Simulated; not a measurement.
## Single-point calculation of ZrO2

System: ZrO2 (C2/m, 9 atoms in the cell).
Method: DFT PBE, scalar-relativistic, plane waves, PAW, no spin polarisation.

The structure derives from an entry of the Crystallography Open Database. It belongs to a series of runs on one base structure; here: the crystal above the cut slid by 0/6 a1 + 3/6 a2. Figures and captions count atoms from 1; the log counts them from 0 in places.

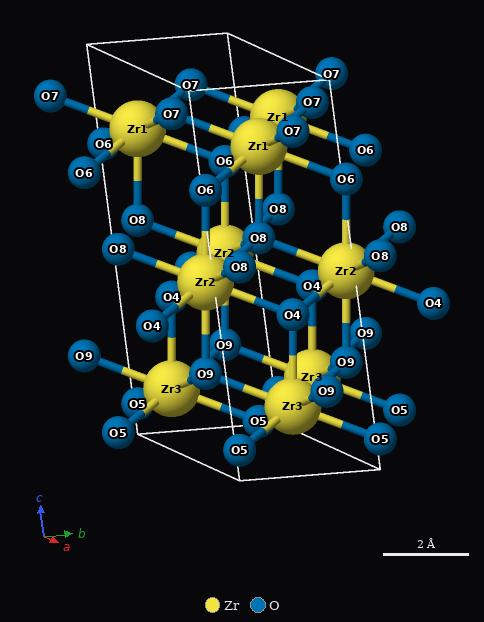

*The input geometry (ball-and-stick view of the cell 2 times as large as that of the calculation, set on its symmetry axes, seen slightly off an axis; bonded neighbours outside the cell are drawn too; atoms are numbered from 1 in the order of the input). An atom can appear more than once, as a periodic image.*

### The input
```yaml
crystal:
  lattice:
    - [2.5578982136, -2.5578982136, 0.0]
    - [2.5578982136, 0.0, -2.5578982136]
    - [6.394745534, 5.1157964272, 3.8368473204]
  atoms:
    - { symbol: Zr, position: [1.0, -0.416675, 0.83335] }
    - { symbol: Zr, position: [0.3333333333, 0.083325, 0.5000166667] }
    - { symbol: Zr, position: [0.6666666667, 0.583325, 0.1666833333] }
    - { symbol: O, position: [0.6666666667, 0.458325, 0.4166833333] }
    - { symbol: O, position: [1.0, -0.041675, 0.08335] }
    - { symbol: O, position: [0.3333333333, -0.041675, 0.7500166667] }
    - { symbol: O, position: [0.6666666667, 0.208325, 0.9166833333] }
    - { symbol: O, position: [1.0, -0.291675, 0.58335] }
    - { symbol: O, position: [0.3333333333, 0.208325, 0.2500166667] }
basis:
  ecutwfc: 420
kpoints:
  mp_grid: { grid: [7, 7, 3] }
hamiltonian:
  xc: pbe
scf:
  occupations: { method: gaussian, width: 0.05 }
output:
  forces: true
  stress: true
  eigenvalues: true
  write_density: true
  write_potential: true
  elf: true
  volumetric_format: npy
```

Machine: 2 threads of Arm Neoverse N1, 24 GiB of memory available, shared host.

Command:
```bash
dft run input.yaml --threads 2 --pin off --max-ram 5120MiB --backend cpu --events-out ev --progress --plain --runs-dir out
```

### The program's output
```
Warning: crystal.symmetry: narrowed to the stabiliser of the k-point mesh — unitary ops 4 → 2; excluded 2 operations that carry a point of the 7×7×3 mesh (shift [0, 0, 0]) off the mesh (the run samples exactly the mesh kpoints.mp_grid names, as under crystal.symmetry.detect: false, and its converged state has the mesh's symmetry, not the crystal's; ε∞, the Born charges and the force constants of a linear response (`dielectric:` by the response, `phonons.method: dfpt`) are averaged over those of the crystal's operations that the state keeps within a tolerance, where `mesh_tensors`, `unaveraged_element` or `gamma_mean_max_change_ev_ang2` stands beside them; a row that `dielectric.field_direction` solves alone is averaged likewise, with nothing beside; a Γ-centred mesh of equal divisions is mapped onto itself by every operation and keeps the whole group, as does a half-shifted one under kpoints.further_shifts: images)
Engine: dft, aarch64-unknown-linux-gnu
Pseudopotentials: kind: paw
Pseudopotential: Zr, paw, valence charge 12, recommended cutoff 420 eV (normal), Zr.paw
Pseudopotential: O, paw, valence charge 6, recommended cutoff 420 eV (normal), O.paw
Functional definition: PBE
  parameter kappa = 0.804
  parameter beta = 0.06672455060314922
  exchange = pbe_x(kappa = kappa, mu = beta*pi^2/3)
  correlation = pbe_c(beta = beta)
Crystal: 9 atoms, lattice volume = 100.416 Å³
Basis set: ecut = 420 eV, 1941 PW (Γ), exchange–correlation on 50×50×128 points (8 copies of the dense FFT grid, shifted against one another)
Bands: 45, of which v1, the nominal top of the filled ones, is band 36 counted from 1 (35 counted from 0)
Symmetry: 2 space group operations
k-points: 74 of 147
Non-local potential: Zr, projectors of the file, l = 0: 3, l = 1: 2, l = 2: 2, l = 3: 2
Non-local potential: O, projectors of the file, l = 0: 2, l = 1: 2, l = 2: 1
PAW form: soft (Blöchl's): semilocal exchange-correlation on the pseudo side does not see the compensation charge
PAW one-centre angular grid: Zr, 590 points (default); XC on 64 Gauss nodes
PAW one-centre angular grid: O, 110 points (default); XC on 64 Gauss nodes
Initial density: superposition of atomic densities (neutral atoms: chi_scale 0, normalization atom), corrected by the library's trained network
Initial wavefunctions: pseudopotential atomic-orbital guess
Functional: x = pbe(κ = 0.804, μ = 0.2195149727645171), c = pbe(β = 0.06672455060314922)
SCF iter   1: F=—  HF=-15967.038978 eV  |F-HF|=—  |Δ(HF+E_count)|=         —  Δρ=1.42e-2  dr2=2.18e-1  ethr=1.77e-3  ⟨swp⟩=5.6  Hψ=13002  notcnv=0
preconditioner: auto → Resta (q_TF=auto, 2.581 Å⁻¹)  ε∞=4.5  [insulator: Δε(μ)=1.031 eV  Ē_g=16.142 eV  σ=0.050 eV  W_gap=1.00  n_scr=32 (ndim 8)  ℏωp=30.1 eV  f_vac=0.016  D(μ)=0.00/eV (n_scr^D=0)  ε∞_Penn≈4.5]
SCF iter   2: F=—  HF=-15967.006437 eV  |F-HF|=—  |Δ(HF+E_count)|=   3.25e-2  Δρ=8.32e-3  dr2=5.61e-2  ethr=3.02e-4  ⟨swp⟩=2.0  Hψ=6065  notcnv=0  defer=145
SCF iter   3: F=—  HF=-15966.998521 eV  |F-HF|=—  |Δ(HF+E_count)|=   7.92e-3  Δρ=3.40e-3  dr2=1.05e-2  ethr=7.79e-5  ⟨swp⟩=2.0  Hψ=5420  notcnv=0  defer=145
SCF iter   4: F=—  HF=-15966.997856 eV  |F-HF|=—  |Δ(HF+E_count)|=   6.65e-4  Δρ=1.77e-3  dr2=3.21e-3  ethr=1.45e-5  ⟨swp⟩=2.4  Hψ=5015  notcnv=0  defer=145
SCF iter   5: F=—  HF=-15966.997408 eV  |F-HF|=—  |Δ(HF+E_count)|=   4.48e-4  Δρ=4.40e-4  dr2=1.35e-4  ethr=4.46e-6  ⟨swp⟩=2.0  Hψ=4613  notcnv=0  defer=145
SCF iter   6: F=—  HF=-15966.997463 eV  |F-HF|=—  |Δ(HF+E_count)|=   5.50e-5  Δρ=8.76e-5  dr2=6.88e-6  ethr=1.88e-7  ⟨swp⟩=2.0  Hψ=4957  notcnv=0  defer=145
SCF iter   7: F=—  HF=-15966.997415 eV  |F-HF|=—  |Δ(HF+E_count)|=   4.77e-5  Δρ=3.34e-5  dr2=1.06e-6  ethr=9.56e-9  ⟨swp⟩=2.0  Hψ=5601  notcnv=0  defer=145
SCF iter   8: F=—  HF=-15966.997415 eV  |F-HF|=—  |Δ(HF+E_count)|=   2.95e-7  Δρ=2.17e-5  dr2=3.97e-7  ethr=1.47e-9  ⟨swp⟩=2.0  Hψ=4891  notcnv=0  defer=145
SCF iter   9: F=-15966.997415 eV  HF=-15966.997415 eV  |F-HF|=2.84e-9  |Δ(HF+E_count)|=   1.84e-8  Δρ=5.19e-6  dr2=2.83e-8  ethr=1.39e-10  ⟨swp⟩=11.4  Hψ=22432  notcnv=0
SCF 1 converged in 9 iterations: F = -15966.997415 eV  dr2 = 2.83e-8
  greatest PAW one-centre occupation: 0.995 electrons in one spin orbital (limit 2), on the Zr atom at site 2 (counted from 0), in its partial waves of l = 0
```

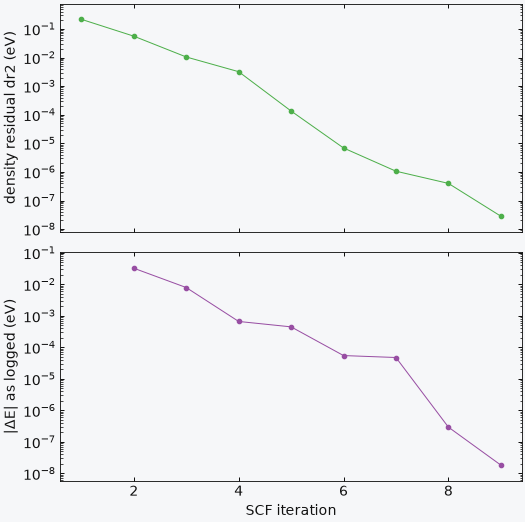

*Convergence of the self-consistent field: density residual dr2 and size of the energy change against the SCF iteration.*

The residual falls at every step.

```
SCF converged after 9 iterations
Free energy (F): -15966.997415 eV
Harris-Foulkes:  -15966.997415 eV  (|F-HF|=2.84e-9)
Internal energy: -15966.997415 eV  (E = F + TS)
E sigma→0 (E₀):  -15966.997415 eV
Fermi energy:    14.196463 eV
--- Per-component energies (eV) ---
  E_band       = -191.624706
  E_kinetic    = 2059.221474
  E_local      = -3418.875142  (includes V_loc(G=0)·N_el)
  E_nonlocal   = 515.902609
  E_hartree    = 1124.079895
  E_xc         = -934.471729
  E_vxc        = -1146.706048  (∫ρ·V_xc dr)
  E_paw        = -9806.022155  (= ΣΔE_a)
  E_vpaw       = -449.347502  (= ΣTr[D̂ρ^β])
  E_aug_tail   = 0.014816  (compensation charges beyond the density's cutoff)
  E_ewald      = -5506.847183
  E_smearing   = -0.000000  (= −TS)
  E_closure    = -0.000000  (closes the sum)
  Σ components = -15966.997415   (vs F -15966.997415, Δ=0.00e0)
--- Forces (eV/Å), atoms counted from 1 ---
  atom   1  Zr    -0.97496893    -2.24627743    -0.97496801
  atom   2  Zr     0.00000000     0.00000000     0.00000000
  atom   3  Zr     0.97496893     2.24627743     0.97496801
  atom   4  O     -0.20382264    -0.18675209    -0.20383019
  atom   5  O      5.43012170    -0.85645916     5.43012216
  atom   6  O     -0.22033199     0.10278396    -0.22033258
  atom   7  O     -5.43012170     0.85645916    -5.43012216
  atom   8  O      0.20382264     0.18675209     0.20383019
  atom   9  O      0.22033199    -0.10278396     0.22033258
  max |Σ_I F_I| component: 1.39e-16 eV/Å
--- Stress (GPa, compression-positive) ---
        4.981286       3.357107      17.114094
        3.357108      -0.372690       3.357392
       17.114094       3.357391       4.982814
  P = ⅓ Tr σ = 3.1971 GPa (31.971 kbar)
--- Band table (eV; the first three rows and the last of 74) ---
  k-point 0: bands = ["-36.2724", "-36.2212", "-36.1911", "-14.6671", "-14.5960", "-14.1550", "-14.1532", "-14.1294", "-14.0444", "-14.0135", "-13.9861", "-13.9774", "-6.4069", "-5.6759", "-4.9953", "-4.3351", "-4.1217", "-2.9440", "6.6879", "6.9897", "7.0673", "7.0931", "7.4417", "7.5846", "7.8630", "8.6560", "8.8710", "9.7871", "10.1051", "10.2466", "10.6992", "10.8864", "10.9269", "11.1981", "11.2538", "13.7093", "14.5770", "15.3767", "15.5963", "15.6222", "15.6306", "15.7982", "16.4928", "18.5680", "18.6125"]
  k-point 1: bands = ["-36.2710", "-36.2249", "-36.1889", "-14.7672", "-14.4161", "-14.2131", "-14.1541", "-14.1528", "-14.0483", "-14.0106", "-13.9823", "-13.9793", "-6.3016", "-5.8450", "-4.9722", "-4.3508", "-4.0154", "-2.9957", "6.8022", "6.8456", "6.9893", "7.3724", "7.3858", "7.6704", "7.7550", "8.3020", "9.1426", "9.7423", "10.3204", "10.4090", "10.4400", "10.5899", "10.9677", "11.1767", "11.4850", "13.6105", "14.7295", "15.1906", "15.2688", "15.7653", "15.8469", "15.8804", "16.6342", "17.9148", "19.1485"]
  k-point 2: bands = ["-36.2662", "-36.2164", "-36.1860", "-14.6638", "-14.5631", "-14.2459", "-14.1708", "-14.1609", "-14.1443", "-14.0761", "-14.0048", "-14.0030", "-6.1756", "-5.5229", "-4.8422", "-4.4322", "-4.2152", "-3.0709", "6.8929", "7.1350", "7.2499", "7.3316", "7.5297", "7.6790", "7.9914", "8.7418", "9.0079", "9.3596", "9.7611", "9.9746", "10.6716", "10.7325", "10.9609", "11.1823", "11.4682", "13.6092", "14.7911", "15.5209", "15.5895", "15.7962", "15.9345", "16.0223", "16.5690", "18.4239", "18.8888"]
  k-point 73: bands = ["-36.2376", "-36.1938", "-36.1638", "-14.7395", "-14.6160", "-14.5123", "-14.3767", "-14.2992", "-14.2620", "-14.2240", "-14.1707", "-14.1307", "-5.5916", "-4.9727", "-4.5255", "-4.4815", "-4.2422", "-3.1995", "6.4867", "7.1901", "7.5810", "7.7776", "8.0722", "8.3084", "8.4890", "8.8392", "9.0608", "9.7654", "10.0524", "10.2115", "10.5627", "10.6010", "10.7402", "11.2747", "11.8566", "13.5679", "14.8477", "15.8276", "15.9446", "16.1369", "16.2926", "16.5342", "16.6620", "17.8270", "17.9775"]
```

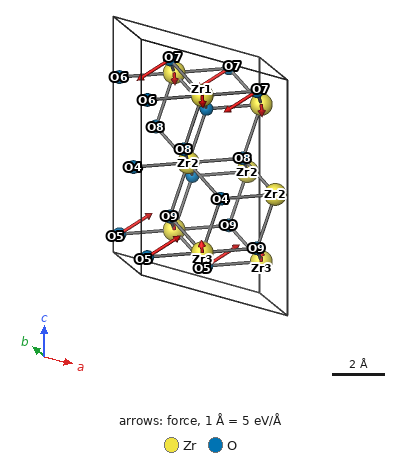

*Forces on the atoms as red arrows (ball-and-stick view of the cell 2 times as large as that of the calculation, set on its symmetry axes, seen slightly off an axis; atoms are numbered from 1 in the order of the input); the smallest are left out.*

The largest act on O5, O7 (7.73 eV/Å); Zr1, Zr3 (2.64 eV/Å). The geometry is not a stationary point of this energy.

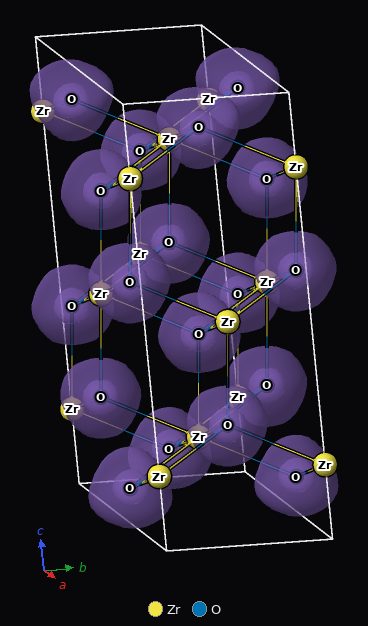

*Isosurface of the electron localisation function at 0.7 (purple), seen slightly off an axis. Only the valence region is drawn (cores and ρ < 0.01 e/Å³ removed). Sticks mark near contacts. The outline is the cell set on symmetry axes.*

Along the contacts the grid gives the following. Zr–O (2.22 Å): the ELF peaks at about 0.85 in the valence shell of O, 0.6 Å from its nucleus, and drops to about 0.20 between the two atoms. Zr–Zr (3.13 Å): the ELF is about 0.05 at the midpoint. Core electrons are frozen (PAW), so the fields are smoothed inside the atomic spheres.

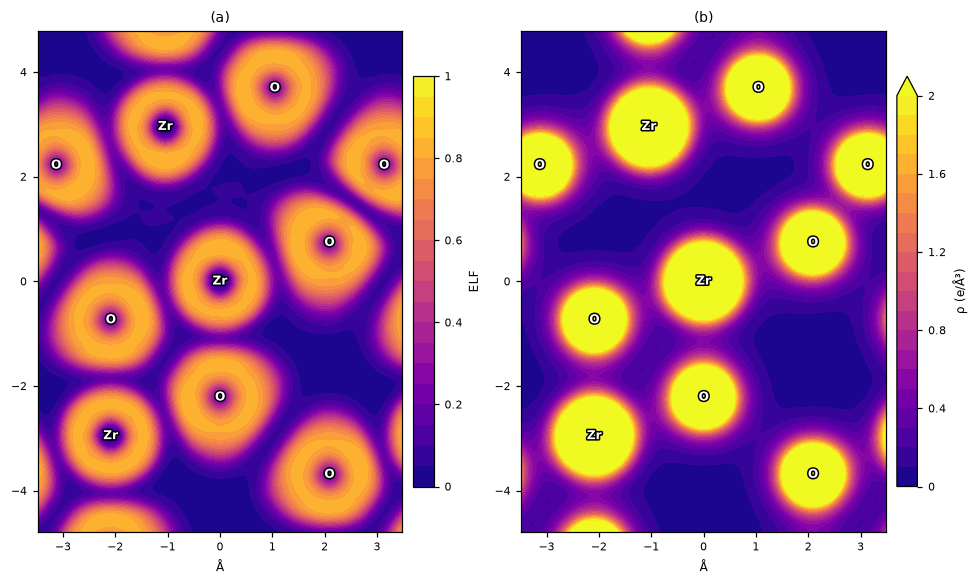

*(a) ELF; (b) valence charge density (pseudo) on the (010) plane of the conventional cell.*

Atoms in the plane: Zr and O. Zr–O (2.22 Å): the density is about 0.52 e/Å³ at the midpoint; the ELF peaks at about 0.85 in the valence shell of O, 0.6 Å from its nucleus, and drops to about 0.20 between the two atoms. Zr–Zr (3.13 Å): ρ is about 0.09 e/Å³ halfway; the ELF is about 0.05 at the midpoint. Away from the nuclei the density in this plane falls to 0.02 e/Å³ at its lowest. The strong features right at Zr lie inside the PAW spheres (semicore, d or f shells) and say nothing about bonding.

### Key numbers

| quantity | value |
| --- | --- |
| outcome | converged |
| space group (tolerance 0.01 Å) | C2/m (12) |
| electrons treated | 72 |
| free energy | −15966.9974 eV |
| Fermi energy | 14.196 eV |
| gap on the k-point mesh | 0.76 eV |
| pressure | 3.20 GPa |
| largest force (length of the vector) | 7.727 eV/Å |
| wall time | 26 s (CPU time 52 s) |
| peak memory | 0.53 GiB |

### Remarks

The program warns: the k-point mesh lowers the symmetry that the run can use.
